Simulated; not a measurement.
ZrO$_{2}$

Input file:

```
crystal:
  lattice:
    - [5.0863699781, 0.0423871732, -0.208816288]
    - [-0.0423871732, -4.9264676752, -0.0636488117]
    - [0.208816288, -0.0636488117, -5.3356773046]
  atoms:
    - { symbol: Zr, position: [-0.00263385, 0.5050430196, 0.4991289395] }
    - { symbol: Zr, position: [0.5044197784, 0.0012484912, 0.4964740191] }
    - { symbol: Zr, position: [0.506996448, 0.4972306721, 0.0011061731] }
    - { symbol: Zr, position: [-0.0080135366, 0.0045503094, 0.0028278395] }
    - { symbol: O, position: [0.2416217396, 0.2484423742, 0.2421330819] }
    - { symbol: O, position: [0.7455198977, 0.737085557, 0.2544114647] }
    - { symbol: O, position: [0.740424215, 0.2542568027, 0.7592394361] }
    - { symbol: O, position: [0.2518930687, 0.7509326759, 0.7471754342] }
    - { symbol: O, position: [0.7542317962, 0.7474688546, 0.7503705183] }
    - { symbol: O, position: [0.2536965425, 0.2495662554, 0.7552565427] }
    - { symbol: O, position: [0.2555423436, 0.75725672, 0.2453628766] }
    - { symbol: O, position: [0.7563015569, 0.2469182679, 0.2465136743] }
basis:
  ecutwfc: 420
kpoints:
  mp_grid: { grid: [6, 6, 6] }
hamiltonian:
  xc: pbe
scf:
  occupations: { method: gaussian, width: 0.05 }
output:
  forces: true
  stress: true
  eigenvalues: true
  write_density: true
  write_potential: true
  elf: true
  volumetric_format: npy
```

Run with:

```sh
dft run input.yaml --threads 2 --pin off --max-ram 5120MiB --backend cpu --events-out ev --progress --plain --runs-dir out
```

Below, planes, directions and counts refer to the conventional cell (a = 4.93 Å, b = 5.09 Å, c = 5.34 Å, α = 94.59°, β = 91.40°, γ = 90.94°).

Space group P1; changed on purpose from its base cell (all atoms moved at random (sigma 0.03 A a component), cell strained at random (sigma 0.03)); not relaxed (largest force 1.4 eV/Å); computed pressure about 3 GPa in this cell.

Computed with an electronic-structure code, DFT PBE, scalar-relativistic, plane waves, PAW.

The density is the valence pseudo-density of a PAW calculation; it isn't the true density close to the nuclei.

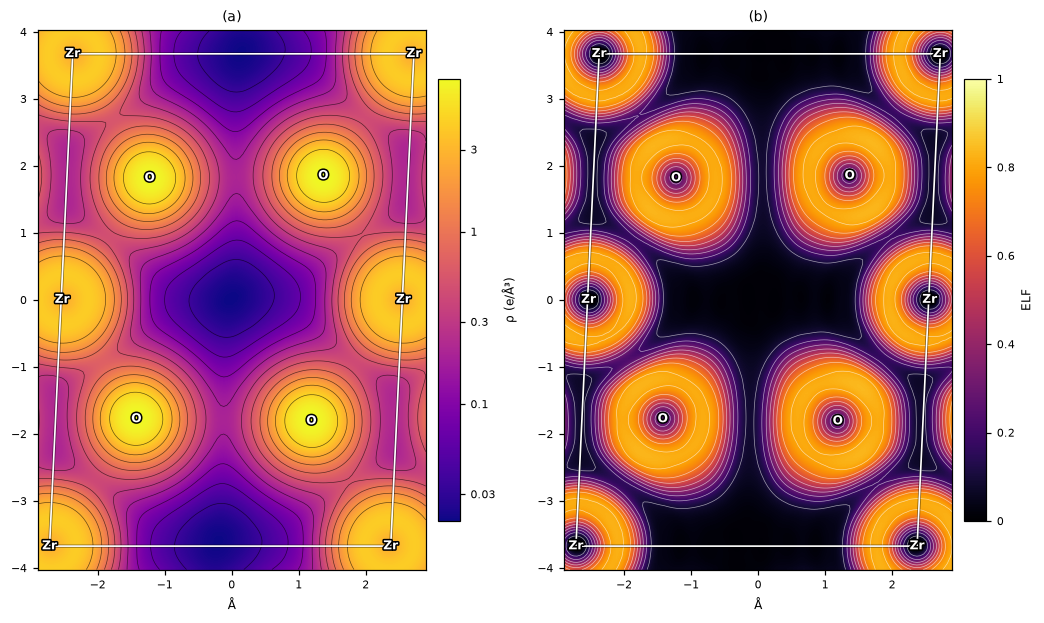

Figure 1. (a) valence electron density; (b) electron localisation function on the (101) plane of the conventional cell.

Interpret the plot.

Answer.
- The section cuts through Zr and O sites.
- Zr–O (2.10 Å): ρ is about 0.69 e/Å³ halfway; the ELF peaks at about 0.85 in the valence shell of O, 0.6 Å from its nucleus, and drops to about 0.25 between the two atoms (no shared electron pair shows on this line).
- Zr–O (2.18 Å): ρ at the midpoint is about 0.56 e/Å³; the ELF peaks at about 0.85 in the valence shell of O, 0.6 Å from its nucleus, and drops to about 0.20 between the two atoms; no localised pair shows between them.
- Zr–O (2.21 Å): ρ at the midpoint is about 0.53 e/Å³; the ELF peaks at about 0.85 in the valence shell of O, 0.6 Å from its nucleus, and drops to about 0.20 between the two atoms; no localised pair shows between them.
- Zr–O (2.27 Å): ρ is about 0.44 e/Å³ halfway; the ELF peaks at about 0.85 in the valence shell of O, 0.6 Å from its nucleus, and drops to about 0.15 between the two atoms (no localised pair shows between them).
- Zr–O (2.30 Å): ρ is about 0.42 e/Å³ halfway; the ELF peaks at about 0.85 in the valence shell of O, 0.6 Å from its nucleus, and drops to about 0.15 between the two atoms: no shared electron pair shows on this line.
- Between the atoms the lowest density in this plane is 0.02 e/Å³.
- The features right at Zr lie inside the PAW spheres, where the map follows smoothed inner orbitals and isn't to be read closely.

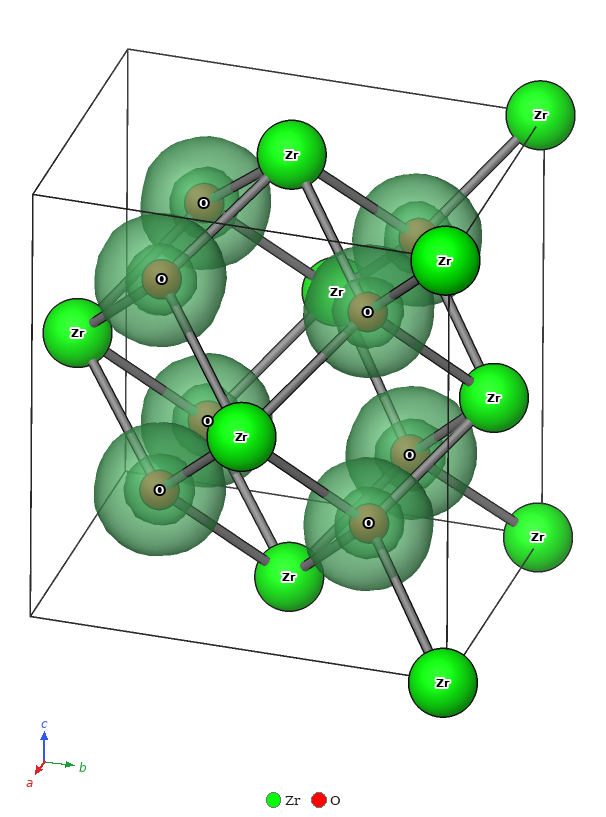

Figure 2. Isosurface of the ELF at 0.75 (green), seen at an oblique angle. Core shells and regions of very low density are left out. Sticks mark near contacts.

What do the ELF domains correspond to?

Answer. At this value the surface marks out eight regions wrapped around O (the valence shell of each), counted in one cell of 12 atoms. Any copies at cell faces, edges or corners count once. Profiles from the grid: Zr–O (2.14 Å): the ELF peaks at about 0.85 in the valence shell of O, 0.6 Å from its nucleus, and drops to about 0.20 between the two atoms; no shared electron pair shows on this line.

Does the calculation give a band gap?

Answer. It is gapped, with a Kohn–Sham gap of 2.5 eV on the k-point mesh (the band edges may lie off the mesh, which would make the gap smaller).

Time and hardware: the PBE single point behind this (12 atoms in its input) took 54 s of wall time on 2 threads of Arm Neoverse V2, with a peak memory of 0.81 GiB. The host was shared, and the program was a development build.
